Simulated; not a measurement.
Geometry relaxation, with input and output: VO$_{2}$ (part 1 of 3)

- system: VO$_{2}$ (P4₂/mnm, 6 atoms in the cell)
- method: DFT PBE, scalar-relativistic, plane waves, PAW, spin-polarised

The structure was made by swapping elements on the sites of another compound; it need not be a known phase. It belongs to a series of runs on one base structure; here: W -> V on all its sites, cell and atoms relaxed. Figures and captions count atoms from 1; the log counts them from 0 in places.

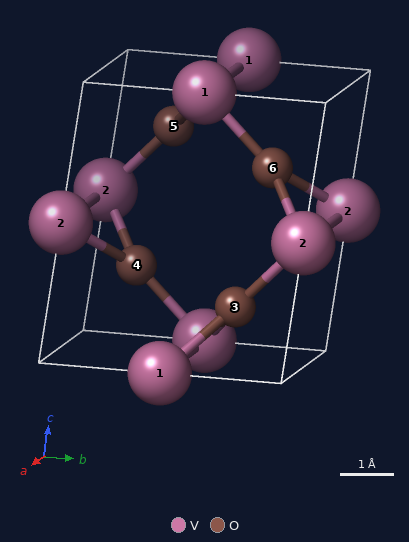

**Figure 1.** The starting structure (ball-and-stick view of the cell of the calculation, seen slightly off an axis; atoms are numbered from 1 in the order of the input).

Key numbers:

- outcome: converged
- space group (tolerance 0.01 Å): P4₂/mnm (136)
- electrons treated: 50
- free energy: −8098.7591 eV
- Fermi energy: 10.846 eV
- gap on the k-point mesh: none (metallic)
- net moment of the cell: 2.00 μB
- integrated absolute moment: 2.43 μB
- pressure: 0.04 GPa
- final volume: 59.62 Å³
- largest force (length of the vector) at the end: 0.002 eV/Å
- final cell: a = 2.838 Å, b = 4.584 Å, c = 5.391 Å, α = 90.00°, β = 121.76°, γ = 90.00°
- hardware: 2 threads of Intel Xeon @ 2.50GHz (Skylake/Cascade Lake), 12 GiB of memory available, shared host
- wall time: 2.5 min (CPU time 4.8 min)
- peak memory: 0.71 GiB

Remarks:

The program warns: the structure was made exactly symmetric.

Input:
```yaml
crystal:
  lattice:
    - [2.6471167027, 0.0, -0.0085554985]
    - [0.0, 4.8989453375, 0.0]
    - [-2.6312827924, 0.0, 4.9075971741]
  atoms:
    - { symbol: V, position: [0.0, 0.5, 0.0], spin: 0.2 }
    - { symbol: V, position: [0.0, 0.0, 0.5], spin: 0.2 }
    - { symbol: O, position: [0.7195144484, 0.7195461364, 0.2195143044] }
    - { symbol: O, position: [0.2804855516, 0.2195461364, 0.2804856956] }
    - { symbol: O, position: [0.2804855516, 0.2804538636, 0.7804856956] }
    - { symbol: O, position: [0.7195144484, 0.7804538636, 0.7195143044] }
basis:
  ecutwfc: 420
kpoints:
  mp_grid: { grid: [8, 8, 8] }
hamiltonian:
  xc: pbe
scf:
  occupations: { method: gaussian, width: 0.1 }
output:
  forces: true
  stress: true
  eigenvalues: true
  populations: true
magnetization:
  spin_polarized: true
relax:
  adjacent_minimum: "off"
  f_tol: 0.05
  max_steps: 60
  cell: { stress_tol: 0.5 }
```

Launched with:
```bash
dft run input.yaml --threads 2 --pin off --max-ram 5120MiB --backend cpu --events-out ev --progress --plain --runs-dir out
```

What the program printed:
```
Warning: the atoms were moved onto the symmetric positions of the space group found under crystal.symmetry.tolerance 1.0e-5 (fractional; no operation is sought that the atoms, as they stand in a round, miss by more than twice it, and no atom is moved by as much as it), and the run uses the moved positions. Before a round's move an operation carried an atom to 7.62e-7 Å from where it should land, the largest such distance. Atom 2 (counting from 0) moved farthest, by 3.81e-7 Å; the longest move in fractions of the cell, of whichever atom, is 0.01 of the tolerance, in 1 round. To run the atoms as typed, lower crystal.symmetry.tolerance until the operations that they miss are no longer found, or set crystal.symmetry.detect: false (a key that needs symmetry detection or time reversal refuses this as the deck is read). The positions used, in the order of the run's atom list: position: [0.0, 0.5, 0.0]; position: [0.0, 0.0, 0.5]; position: [0.7195143044, 0.7195461364, 0.2195143044]; position: [0.28048569560000003, 0.2195461364, 0.2804856956]; position: [0.28048569560000003, 0.2804538636, 0.7804856956]; position: [0.7195143044, 0.7804538636, 0.7195143044]; The lattice was moved too: crystal.lattice misses the space group found at crystal.symmetry.tolerance 1.0e-5 in a digit that the deck types, which is why this is a warning: making the lattice exact moves one of its numbers by a whole unit of that number's last typed decimal, or more. The operation that it misses by the most changes a squared length by the fraction 7.17e-8. The run uses the lattice that is a stretch of the typed one, with no rotation, onto the one that keeps every operation to a double's rounding (on a very oblique basis the stretch itself rounds by more); the deck's lattice vector that moved farthest moved by 9.98e-8 Å. To run the lattice as typed, set crystal.symmetry.tolerance under 7.16e-8, the least fraction by which an operation that the lattice misses changes a squared length (the same key also sets how far an atom may lie from its image, so lowering it can lose operations that the atoms keep only within it), or set crystal.symmetry.detect: false, as for the atoms. crystal.lattice made exact, in Å and degrees: [[2.6471167025467093, 1.0531330935066983e-23, -0.008555545928898074], [1.9489634391739533e-23, 4.8989453375, -1.2598378993777873e-25], [-2.6312828800237793, -1.0594324639498497e-23, 4.907597221812597]]. Pasted over the deck's crystal.lattice, beside positions in fractional coordinates, it runs the same cell (given as lengths and angles, that cell in the form's own orientation, a rigid turn of the misfit's size from the one run here, for which a checkpoint.post_process_only pass over this run's state can be refused: where this run relaxes nothing, give such a pass this deck's own crystal.lattice, as typed; behind a relaxation, as crystal.lattice, the state's own cell, identity.cell in its checkpoint.json), and a matrix so pasted ends this notice, except on a very skew basis of the lattice, where the rounding of the pasted numbers themselves can read as a misfit: the cell is then moved again, and that move is told again. The lattice as run is in this notice's lattice.as_run_ang field (Run.prep()["deck_notices"] in Python, the deck_notice line of an events file, deck_notices of dft run --dry-run=json, or deck_notices in record.json in the deck's checkpoint.write directory).
Engine: dft, x86_64-unknown-linux-gnu
Pseudopotentials: kind: paw
Pseudopotential: V, paw, valence charge 13, recommended cutoff 420 eV (normal), V.paw
Pseudopotential: O, paw, valence charge 6, recommended cutoff 420 eV (normal), O.paw
Functional definition: PBE
  parameter kappa = 0.804
  parameter beta = 0.06672455060314922
  exchange = pbe_x(kappa = kappa, mu = beta*pi^2/3)
  correlation = pbe_c(beta = beta)
Crystal: 6 atoms, lattice volume = 63.532 Å³
Basis set: ecut = 420 eV, 1253 PW (Γ), exchange–correlation on 36×72×80 points (8 copies of the dense FFT grid, shifted against one another)
Bands: 32, of which v1, the nominal top of the filled ones, is band 25 counted from 1 (24 counted from 0)
Symmetry: 8 space group operations
Space group: Pnnm (ITA 58), of the structure as read, at distance tolerance 4.0e-5 Å
Magnetic group: BNS 58.393 (UNI 491), of the structure as read, at distance tolerance 4.0e-5 Å
k-points: 125 of 512
Non-local potential: V, projectors of the file, l = 0: 3, l = 1: 2, l = 2: 3, l = 3: 1
Non-local potential: O, projectors of the file, l = 0: 2, l = 1: 2, l = 2: 1
PAW form: soft (Blöchl's): semilocal exchange-correlation on the pseudo side does not see the compensation charge
PAW one-centre angular grid: V, 590 points (default); XC on 64 Gauss nodes
PAW one-centre angular grid: O, 110 points (default); XC on 64 Gauss nodes
Initial density: superposition of atomic densities (chi_scale 0.1, normalization cell, long waves kept (reshape's long-wave potential 0.00 eV rms))
Starting moments: Σ|m| = 0.4 μB on 2 of 6 sites
Initial wavefunctions: pseudopotential atomic-orbital guess
Functional: x = pbe(κ = 0.804, μ = 0.2195149727645171), c = pbe(β = 0.06672455060314922)
iter 1 solved again at ethr=2.32e-3 eV; its pass at ethr=3.10e-3 eV (dr2=1.16e0 eV) is discarded
SCF iter   1: F=—  HF=-8097.669785 eV  |F-HF|=—  |Δ(HF+E_count)|=         —  Δρ=2.52e-2 (↑2.29e-2 ↓2.52e-2)  dr2=1.17e0  dr2_m=4.65e-3  M=0.272 μB ∫|m|=0.393 μB  β_m=0.30  ethr=2.32e-3  ⟨swp⟩=1.0  Hψ=38974  notcnv=0
Mixer restart at iter 1: flushing history
preconditioner: auto → Kerker (q_TF=auto, 2.622 Å⁻¹)  [metal: Δε(μ)=0.005 eV  Ē_g=8.773 eV  σ=0.100 eV  W_gap=0.03  n_scr=14 (ndim 8)  ℏωp=27.2 eV  f_vac=0.000  D(μ)=2.79/eV (n_scr^D=22)]
spin=Collinear: Kerker preconditioning applied to the charge; magnetization (m = ρ↑ − ρ↓) channel mixes plain (no charge-response kernel on spin).
SCF iter   2: F=—  HF=-8097.638633 eV  |F-HF|=—  |Δ(HF+E_count)|=   3.12e-2  Δρ=1.95e-2 (↑1.81e-2 ↓1.95e-2)  dr2=8.38e-1  dr2_m=2.58e-3  M=0.269 μB ∫|m|=0.397 μB  β_m=0.64  ethr=2.32e-3  ⟨swp⟩=1.0  Hψ=8002  notcnv=0
SCF iter   3: F=—  HF=-8097.563681 eV  |F-HF|=—  |Δ(HF+E_count)|=   7.50e-2  Δρ=6.78e-3 (↑6.78e-3 ↓6.68e-3)  dr2=1.12e-1  dr2_m=2.21e-5  M=0.268 μB ∫|m|=0.411 μB  β_m=0.68  ethr=1.68e-3  ⟨swp⟩=2.8  Hψ=14847  notcnv=0  defer=20
SCF iter   4: F=—  HF=-8097.594977 eV  |F-HF|=—  |Δ(HF+E_count)|=         —  Δρ=3.11e-3 (↑2.78e-3 ↓3.11e-3)  dr2=2.69e-2  dr2_m=7.61e-4  M=0.301 μB ∫|m|=0.457 μB  β_m=0.68  ethr=2.23e-4  ⟨swp⟩=3.0  Hψ=16118  notcnv=0  defer=435
Mixer restart at iter 4: flushing history
SCF iter   5: F=—  HF=-8097.604532 eV  |F-HF|=—  |Δ(HF+E_count)|=   9.56e-3  Δρ=2.35e-3 (↑1.85e-3 ↓2.35e-3)  dr2=1.34e-2  dr2_m=2.39e-4  M=0.309 μB ∫|m|=0.469 μB  β_m=0.73  ethr=5.37e-5  ⟨swp⟩=1.0  Hψ=8000  notcnv=0  defer=435
SCF iter   6: F=—  HF=-8097.612919 eV  |F-HF|=—  |Δ(HF+E_count)|=   8.39e-3  Δρ=2.28e-3 (↑2.28e-3 ↓1.50e-3)  dr2=8.12e-3  dr2_m=1.89e-4  M=0.332 μB ∫|m|=0.503 μB  β_m=0.64  ethr=2.68e-5  ⟨swp⟩=2.0  Hψ=14515  notcnv=0  defer=435
SCF iter   7: F=—  HF=-8097.613615 eV  |F-HF|=—  |Δ(HF+E_count)|=   6.96e-4  Δρ=8.69e-4 (↑8.69e-4 ↓4.59e-4)  dr2=6.18e-4  dr2_m=9.45e-5  M=0.343 μB ∫|m|=0.518 μB  β_m=0.82  ethr=1.62e-5  ⟨swp⟩=2.1  Hψ=9768  notcnv=0  defer=435
SCF iter   8: F=—  HF=-8097.614605 eV  |F-HF|=—  |Δ(HF+E_count)|=   9.90e-4  Δρ=5.85e-4 (↑5.85e-4 ↓1.77e-4)  dr2=1.82e-4  dr2_m=6.64e-5  M=0.360 μB ∫|m|=0.547 μB  β_m=0.91  ethr=1.24e-6  ⟨swp⟩=2.0  Hψ=11694  notcnv=0  defer=435
SCF iter   9: F=—  HF=-8097.614665 eV  |F-HF|=—  |Δ(HF+E_count)|=   6.07e-5  Δρ=2.87e-4 (↑1.22e-4 ↓2.87e-4)  dr2=3.23e-5  dr2_m=2.16e-5  M=0.372 μB ∫|m|=0.567 μB  β_m=0.96  ethr=3.64e-7  ⟨swp⟩=2.3  Hψ=12913  notcnv=0  defer=435
SCF iter  10: F=—  HF=-8097.614627 eV  |F-HF|=—  |Δ(HF+E_count)|=   3.86e-5  Δρ=1.18e-4 (↑3.67e-5 ↓1.18e-4)  dr2=1.41e-5  dr2_m=2.67e-6  M=0.382 μB ∫|m|=0.584 μB  β_m=0.98  ethr=6.45e-8  ⟨swp⟩=2.2  Hψ=12802  notcnv=0  defer=435
SCF iter  11: F=—  HF=-8097.614629 eV  |F-HF|=—  |Δ(HF+E_count)|=   2.59e-6  Δρ=5.93e-5 (↑5.93e-5 ↓3.11e-5)  dr2=4.15e-6  dr2_m=1.54e-7  M=0.386 μB ∫|m|=0.593 μB  β_m=0.92  ethr=2.82e-8  ⟨swp⟩=2.0  Hψ=13927  notcnv=0  defer=435
SCF iter  12: F=—  HF=-8097.614629 eV  |F-HF|=—  |Δ(HF+E_count)|=   9.48e-8  Δρ=1.83e-5 (↑1.83e-5 ↓7.49e-6)  dr2=3.36e-7  dr2_m=3.08e-8  M=0.387 μB ∫|m|=0.593 μB  β_m=0.96  ethr=8.29e-9  ⟨swp⟩=2.5  Hψ=13420  notcnv=0  defer=435
SCF iter  13: F=—  HF=-8097.614629 eV  |F-HF|=—  |Δ(HF+E_count)|=   9.95e-8  Δρ=2.61e-6 (↑1.97e-6 ↓2.61e-6)  dr2=9.09e-9  dr2_m=7.80e-10  M=0.387 μB ∫|m|=0.594 μB  β_m=0.98  ethr=6.73e-10  ⟨swp⟩=2.4  Hψ=13056  notcnv=0  defer=435
SCF iter  14: F=-8097.614629 eV  HF=-8097.614629 eV  |F-HF|=1.14e-8  |Δ(HF+E_count)|=   9.92e-9  Δρ=2.23e-6 (↑2.23e-6 ↓1.89e-6)  dr2=1.27e-8  dr2_m=2.11e-11  M=0.387 μB ∫|m|=0.594 μB  ethr=1.82e-11  ⟨swp⟩=5.5  Hψ=26530  notcnv=0
SCF 1 converged in 14 iterations: F = -8097.614629 eV  dr2 = 1.27e-8
  greatest PAW one-centre occupation: 1.000 electrons in one spin orbital (limit 2), on the V atom at site 1 (counted from 0), in its partial waves of l = 0
relax step   1: F+E_penalty+E_count = -8097.61462935 eV  Δ(F+E_penalty+E_count) = +0.000e0 eV  max|allowed force component| = 9.478e-1 eV/Å  Δτ_max = 0.0000 Å  P = -18.606 GPa  Ω = 63.532 Å³  (14 SCF iters, dr2 threshold 1.00e-7 eV, accepted)
Crystal: 6 atoms, lattice volume = 60.686 Å³
Basis set: ecut = 420 eV, 1169 PW (Γ), exchange–correlation on 36×72×80 points (8 copies of the dense FFT grid, shifted against one another)
Initial density: handed on by an earlier stage of this run
Starting moments: Σ|m| = 0.4 μB on 2 of 6 sites; this step starts from the density that it was given
Initial wavefunctions: those handed on with the density
iter 1 solved again at ethr=3.90e-4 eV; its pass at ethr=3.10e-3 eV (dr2=1.95e-1 eV) is discarded
SCF iter   1: F=—  HF=-8098.512375 eV  |F-HF|=—  |Δ(HF+E_count)|=         —  Δρ=2.43e-2 (↑1.93e-2 ↓2.43e-2)  dr2=1.96e-1  dr2_m=2.06e-1  M=1.121 μB ∫|m|=1.269 μB  β_m=0.30  ethr=3.90e-4  ⟨swp⟩=1.0  Hψ=45733  notcnv=0
preconditioner: auto → Kerker (q_TF=auto, 2.642 Å⁻¹)  [metal: Δε(μ)=0.005 eV  Ē_g=9.137 eV  σ=0.100 eV  W_gap=0.03  n_scr=18 (ndim 8)  ℏωp=27.8 eV  f_vac=0.025  D(μ)=3.94/eV (n_scr^D=38)]
spin=Collinear: Kerker preconditioning applied to the charge; magnetization (m = ρ↑ − ρ↓) channel mixes plain (no charge-response kernel on spin).
SCF iter   2: F=—  HF=-8098.493870 eV  |F-HF|=—  |Δ(HF+E_count)|=   1.85e-2  Δρ=1.95e-2 (↑1.91e-2 ↓1.95e-2)  dr2=4.70e-2  dr2_m=1.86e-1  M=1.278 μB ∫|m|=1.452 μB  β_m=0.65  ethr=3.90e-4  ⟨swp⟩=2.0  Hψ=12703  notcnv=0
SCF iter   3: F=—  HF=-8098.531704 eV  |F-HF|=—  |Δ(HF+E_count)|=   3.78e-2  Δρ=1.46e-2 (↑1.35e-2 ↓1.46e-2)  dr2=1.11e-2  dr2_m=1.04e-1  M=1.694 μB ∫|m|=1.949 μB  β_m=0.31  ethr=9.39e-5  ⟨swp⟩=2.1  Hψ=16048  notcnv=0  defer=124
SCF iter   4: F=—  HF=-8098.534768 eV  |F-HF|=—  |Δ(HF+E_count)|=   3.06e-3  Δρ=4.74e-3 (↑3.57e-3 ↓4.74e-3)  dr2=3.02e-3  dr2_m=8.64e-3  M=1.833 μB ∫|m|=2.181 μB  β_m=0.63  ethr=2.23e-5  ⟨swp⟩=2.1  Hψ=15208  notcnv=0  defer=125
SCF iter   5: F=—  HF=-8098.535784 eV  |F-HF|=—  |Δ(HF+E_count)|=   1.02e-3  Δρ=1.17e-3 (↑8.37e-4 ↓1.17e-3)  dr2=2.37e-4  dr2_m=4.99e-4  M=1.868 μB ∫|m|=2.260 μB  β_m=0.81  ethr=6.04e-6  ⟨swp⟩=2.0  Hψ=13668  notcnv=0  defer=136
SCF iter   6: F=—  HF=-8098.536142 eV  |F-HF|=—  |Δ(HF+E_count)|=   3.58e-4  Δρ=4.11e-4 (↑4.11e-4 ↓3.52e-4)  dr2=9.31e-6  dr2_m=7.71e-5  M=1.879 μB ∫|m|=2.291 μB  β_m=0.91  ethr=4.75e-7  ⟨swp⟩=2.1  Hψ=13970  notcnv=0  defer=137
SCF iter   7: F=—  HF=-8098.536154 eV  |F-HF|=—  |Δ(HF+E_count)|=   1.27e-5  Δρ=2.10e-4 (↑2.04e-4 ↓2.10e-4)  dr2=3.62e-6  dr2_m=2.10e-5  M=1.886 μB ∫|m|=2.305 μB  β_m=0.95  ethr=1.86e-8  ⟨swp⟩=2.8  Hψ=14970  notcnv=0  defer=138
SCF iter   8: F=—  HF=-8098.536156 eV  |F-HF|=—  |Δ(HF+E_count)|=   1.67e-6  Δρ=5.12e-5 (↑3.51e-5 ↓5.12e-5)  dr2=7.48e-7  dr2_m=8.20e-7  M=1.884 μB ∫|m|=2.302 μB  β_m=0.98  ethr=7.24e-9  ⟨swp⟩=2.0  Hψ=14127  notcnv=0  defer=138
iter 9 did not close the SCF: its close was put off until two iterations running show no level that it waits for move by more than its bar (scf_convergence_deferred on its scf_iter line)
SCF iter   9: F=-8098.536156 eV  HF=-8098.536156 eV  |F-HF|=8.50e-8  |Δ(HF+E_count)|=   5.50e-9  Δρ=9.05e-6 (↑9.05e-6 ↓5.52e-6)  dr2=1.10e-7  dr2_m=2.44e-9  M=1.883 μB ∫|m|=2.301 μB  β_m=0.99  ethr=1.20e-9  ⟨swp⟩=3.9  Hψ=30186  notcnv=0
iter 10 did not close the SCF: its close was put off until two iterations running show no level that it waits for move by more than its bar (scf_convergence_deferred on its scf_iter line)
SCF iter  10: F=-8098.536156 eV  HF=-8098.536156 eV  |F-HF|=2.91e-9  |Δ(HF+E_count)|=   9.06e-9  Δρ=3.12e-6 (↑3.12e-6 ↓1.63e-6)  dr2=7.49e-9  dr2_m=1.50e-9  M=1.883 μB ∫|m|=2.301 μB  β_m=0.99  ethr=2.19e-10  ⟨swp⟩=1.8  Hψ=20327  notcnv=0
SCF iter  11: F=-8098.536156 eV  HF=-8098.536156 eV  |F-HF|=1.02e-9  |Δ(HF+E_count)|=   2.00e-9  Δρ=9.94e-7 (↑9.94e-7 ↓6.11e-7)  dr2=1.70e-9  dr2_m=4.90e-11  M=1.883 μB ∫|m|=2.301 μB  ethr=1.50e-11  ⟨swp⟩=1.0  Hψ=23358  notcnv=0
the search or the solves at the SCF's close seem to have found levels that the self-consistency loop had missed (the run counts 8). By its estimate they hold under 1e-12 electrons; where the run keeps them, the occupations were computed again with them
SCF 2 converged in 11 iterations: F = -8098.536156 eV  dr2 = 1.70e-9
[... from here on the iterations of each SCF are left out, up to the last one ...]
relax step   2: F+E_penalty+E_count = -8098.53615609 eV  Δ(F+E_penalty+E_count) = -9.215e-1 eV  max|allowed force component| = 7.085e-1 eV/Å  Δτ_max = 0.0588 Å  P = -6.355 GPa  Ω = 60.686 Å³  energy of the carried Pulay correction = +1.432e-2 eV  (11 SCF iters, dr2 threshold 6.00e-7 eV, accepted)
Crystal: 6 atoms, lattice volume = 59.152 Å³
Basis set: ecut = 420 eV, 1153 PW (Γ), exchange–correlation on 36×72×80 points (8 copies of the dense FFT grid, shifted against one another)
preconditioner: auto → Kerker (q_TF=auto, 2.653 Å⁻¹)  [metal: Δε(μ)=0.003 eV  Ē_g=9.408 eV  σ=0.100 eV  W_gap=0.02  n_scr=18 (ndim 8)  ℏωp=28.2 eV  f_vac=0.016  D(μ)=2.88/eV (n_scr^D=30)]
spin=Collinear: Kerker preconditioning applied to the charge; magnetization (m = ρ↑ − ρ↓) channel mixes plain (no charge-response kernel on spin).
SCF 3 converged in 9 iterations: F = -8098.717469 eV  dr2 = 2.20e-8
relax step   3: F+E_penalty+E_count = -8098.71746885 eV  Δ(F+E_penalty+E_count) = -1.813e-1 eV  max|allowed force component| = 1.169e-1 eV/Å  Δτ_max = 0.0666 Å  P = +0.805 GPa  Ω = 59.152 Å³  energy of the carried Pulay correction = +2.230e-2 eV  (9 SCF iters, dr2 threshold 6.00e-7 eV, accepted)
Crystal: 6 atoms, lattice volume = 59.333 Å³
Basis set: ecut = 420 eV, 1145 PW (Γ), exchange–correlation on 36×72×80 points (8 copies of the dense FFT grid, shifted against one another)
preconditioner: auto → Kerker (q_TF=auto, 2.402 Å⁻¹)  [metal: Δε(μ)=0.008 eV  Ē_g=9.422 eV  σ=0.100 eV  W_gap=0.04  n_scr=10 (ndim 8)  ℏωp=28.1 eV  f_vac=0.032  D(μ)=3.00/eV (n_scr^D=30)]
spin=Collinear: Kerker preconditioning applied to the charge; magnetization (m = ρ↑ − ρ↓) channel mixes plain (no charge-response kernel on spin).
the search or the solves at the SCF's close seem to have found levels that the self-consistency loop had missed (the run counts 2). By its estimate they hold under 1e-12 electrons; where the run keeps them, the occupations were computed again with them
SCF 4 converged in 8 iterations: F = -8098.752093 eV  dr2 = 2.23e-8
relax step   4: F+E_penalty+E_count = -8098.75209276 eV  Δ(F+E_penalty+E_count) = -3.462e-2 eV  max|allowed force component| = 1.381e-2 eV/Å  Δτ_max = 0.0077 Å  P = +1.357 GPa  Ω = 59.333 Å³  energy of the carried Pulay correction = +2.136e-2 eV  (8 SCF iters, dr2 threshold 6.00e-7 eV, accepted)
Crystal: 6 atoms, lattice volume = 59.579 Å³
preconditioner: auto → Kerker (q_TF=auto, 2.400 Å⁻¹)  [metal: Δε(μ)=0.008 eV  Ē_g=9.351 eV  σ=0.100 eV  W_gap=0.05  n_scr=10 (ndim 8)  ℏωp=28.1 eV  f_vac=0.031  D(μ)=2.97/eV (n_scr^D=30)]
spin=Collinear: Kerker preconditioning applied to the charge; magnetization (m = ρ↑ − ρ↓) channel mixes plain (no charge-response kernel on spin).
SCF 5 converged in 9 iterations: F = -8098.752347 eV  dr2 = 1.30e-8
```
